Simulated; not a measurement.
A series of calculations on MgI2

Part 1: Relaxation

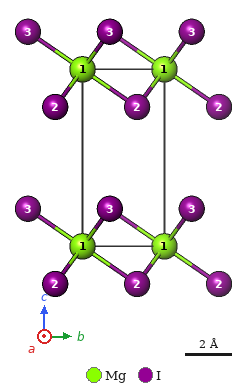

This is the input geometry for a relaxation of a crystal of MgI₂ (set up in P-3m1). Style: ball-and-stick. Shown: the cell of the calculation, along the a axis.

Case: relaxed at 1 GPa.

The calculation used DFT PBE, scalar-relativistic, plane waves, PAW.

Input
```yaml
crystal:
  lattice:
    - [4.1938751276, 0.0, 0.0]
    - [-2.0969375638, 3.6320024008, 0.0]
    - [0.0, 0.0, 7.8481633181]
  atoms:
    - { symbol: Mg, position: [0.0, 0.0, 0.0] }
    - { symbol: I, position: [0.3333333333, 0.6666666667, 0.7875523345] }
    - { symbol: I, position: [0.6666666667, 0.3333333333, 0.2124476655] }
basis:
  ecutwfc: 420
kpoints:
  mp_grid: { grid: [6, 6, 4] }
hamiltonian:
  xc: pbe
scf:
  occupations: { method: gaussian, width: 0.02 }
output:
  forces: true
  stress: true
  eigenvalues: true
relax:
  adjacent_minimum: "off"
  f_tol: 0.008
  max_steps: 50
  cell: { stress_tol: 0.08, p_target: 1.0 }
```

Launched with:
```bash
dft run input.yaml --threads 1 --pin off --max-ram 2560MiB --backend cpu --events-out ev --progress --plain --runs-dir out
```

Predict the outcome.

Over 5 accepted moves (6 points after the start) the energy rises by 32.4 meV per cell of the calculation. With the target pressure of 1 GPa, the enthalpy E + pV changes by −64.4 meV per cell of the calculation. The largest force component goes from 0.049 to 0.0024 eV/Å. Pressure: 0.24 GPa at the start and 0.99 GPa at the end. At 1 point the geometry stayed and the basis and grid were re-selected for the new cell (energy shift of 1.0 meV per cell of the calculation at most each time). The largest moves relative to the cell, 0.20 Å, are those of I2 and I3. I3 goes along +c. Mg stays in place. The drawn cell changes as follows: a = b 4.194 → 4.154 Å (−0.9 %), c 7.848 → 6.961 Å (−11.3 %); the volume changes by −13.0 %. Near-neighbour distances that change, for instance: Mg1–I2 2.940 → 2.926 Å. The space group stays P-3m1 (No. 164). The run took 35 s on 1 thread of Arm Neoverse V1, on a shared host, peak memory 0.38 GiB.

The end point in the same view:

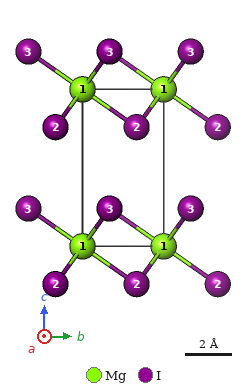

Limits of the set-up: without a dispersion correction the spacing of layers or molecules that only dispersion holds together is unreliable.

Part 2: Relaxation

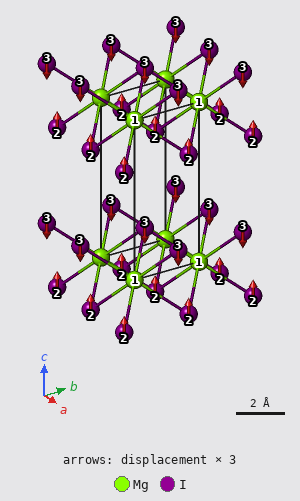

A relaxation of a crystal of MgI$_{2}$ (set up in P-3m1). The starting structure is drawn; red arrows show the displacements (the part carried along by the change of the cell is left out), 3 times their true length.

A ball-and-stick model of the cell of the calculation, seen slightly off an axis.

Method: DFT PBE, scalar-relativistic, plane waves, PAW. Settings: plane-wave cutoff 420 eV; k-point mesh 6 × 6 × 4; occupations gaussian; smearing width 0.02 eV; no spin polarisation; cell and atoms relaxed; force threshold 0.005 eV/Å; at most 80 steps.

What happened in the run?

Answer. The largest moves relative to the cell, 0.24 Å, are those of I2 and I3. I3 goes along −c. Mg stays in place. The volume changes by +17.7 %, with a = b 4.154 → 4.208 Å (+1.3 %), c 6.862 → 7.874 Å (+14.7 %). Among the contacts that change: Mg1–I2 2.918 → 2.950 Å. The space group stays P-3m1 (No. 164). After 9 accepted moves (12 points after the start) the energy has fallen by 14.7 meV per atom. The largest force component goes from 0.038 to 0.00048 eV/Å. The pressure goes from 1.27 to 0.00 GPa. The line search rejected the trial step at point 2 of the run, counted from 0. The SCF was repeated twice at an unchanged geometry on a basis and grid sized afresh for the cell, which shifted the energy by 0.6 meV per atom at most. Cost: 71 s on 1 thread of Arm Neoverse V1, with other jobs on the host, peak memory 0.39 GiB.

Limits of the set-up: without a dispersion correction the spacing of layers or molecules that only dispersion holds together is unreliable.

Part 3: Series

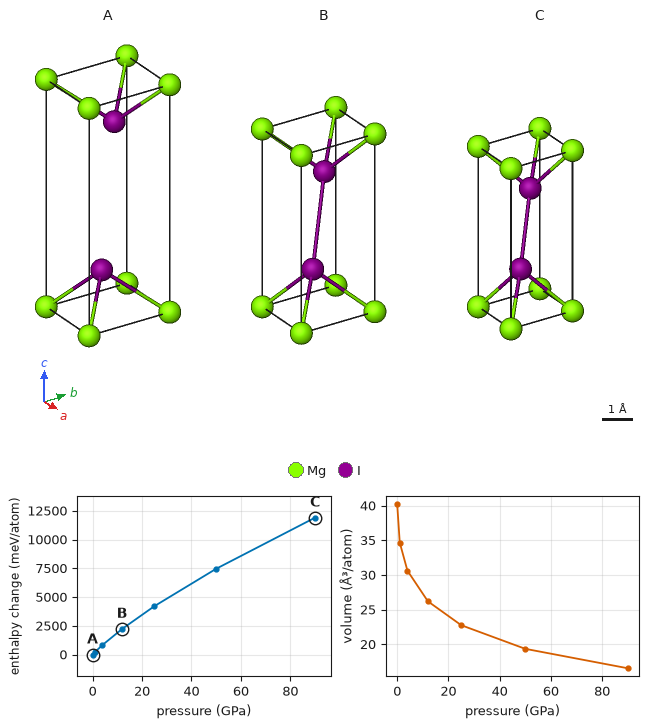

Members of a series of calculations on crystalline MgI2 (set up in P-3m1), marked on the first curve. A ball-and-stick model of the cell of the calculation, seen slightly off an axis.

Method: DFT PBE, scalar-relativistic, plane waves, PAW. (plane-wave cutoff 420 eV; occupations gaussian; smearing width 0.02 eV; no spin polarisation) The k-mesh is chosen for each cell (6×6×4, 12×12×6).

Q: Describe the series.

A: The structure is relaxed at several pressures. A (pressure 0.0 GPa): enthalpy change 0.0 meV/atom, volume 40.24 Å³ per atom. B (pressure 12.0 GPa): enthalpy change 2236 meV/atom, volume 26.19 Å³ per atom. C (pressure 90.0 GPa): enthalpy change 11901 meV/atom, volume 16.54 Å³ per atom. The rest compares A with C. The volume changes by −58.9 %, with a = b 4.208 → 3.212 Å (−23.7 %), c 7.874 → 5.553 Å (−29.5 %). Some distances before and after: I–I 5.139 → 2.979 Å, I–I 4.208 → 3.212 Å, I–Mg 2.950 → 2.456 Å.

Limits of the set-up: without a dispersion correction the spacing of layers or molecules that only dispersion holds together is unreliable.
